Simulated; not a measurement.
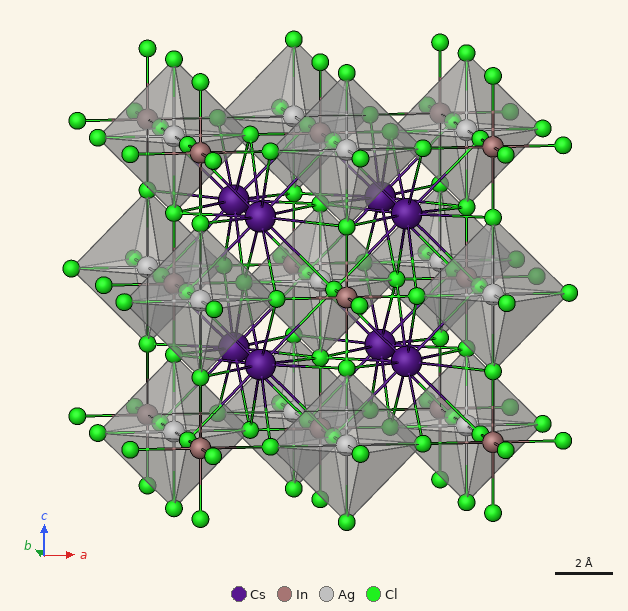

Cs2InAgCl6, double perovskite (elpasolite, K₂NaAlF₆ type), space group Fm-3m (No. 225), a = 10.469 Å, b = 10.469 Å, c = 10.469 Å, α = 90.00°, β = 90.00°, γ = 90.00°. Shown here is a polyhedral view of the crystal, taken slightly off an axis. One conventional unit cell is framed, with atoms on its boundary repeated. Some atoms of the next cells are drawn as well. The cell is a measured structure from the Crystallography Open Database.

One fixed geometry was run with a growing Hubbard U on Ag d. Alike in all runs: unnamed code; functional PBEsol; potentials built-in PAW; cutoff 420 eV; k mesh 4 × 4 × 4 on the run's cell of 10 atoms; occupations fermi-dirac, width 0.05 eV; no spin polarisation; no spin-orbit coupling.

| U (eV) | gap (eV) | pressure (GPa) |
| --- | --- | --- |
| 0 | 1.04 | -0.3 |
| 2 | 1.35 | -0.2 |
| 3 | ? | ? |
| 4 | 1.57 | -0.1 |
| 5 | 1.66 | -0.1 |
| 6 | 1.73 | -0.1 |
| 8 | 1.85 | 0.0 |

### Fill in the row that is left out.

At U = 3 eV the run gave a gap of 1.47 eV and a pressure of -0.2 GPa. A straight line between the neighbouring rows gives 1.46 eV, which is close.

Total energies at different U can't be compared. Gaps are the least found on the k-mesh, which can miss the band edges.

Wall-clock times with 10 atoms in the input: PBEsol single point, 3.1 s; PBEsol+U single point (6 runs), 4.3 to 5 s each. They ran on 4 threads of Arm Neoverse V1. The times give a sense of scale, and aren't a controlled comparison. The hosts were shared, and the program was a development build.
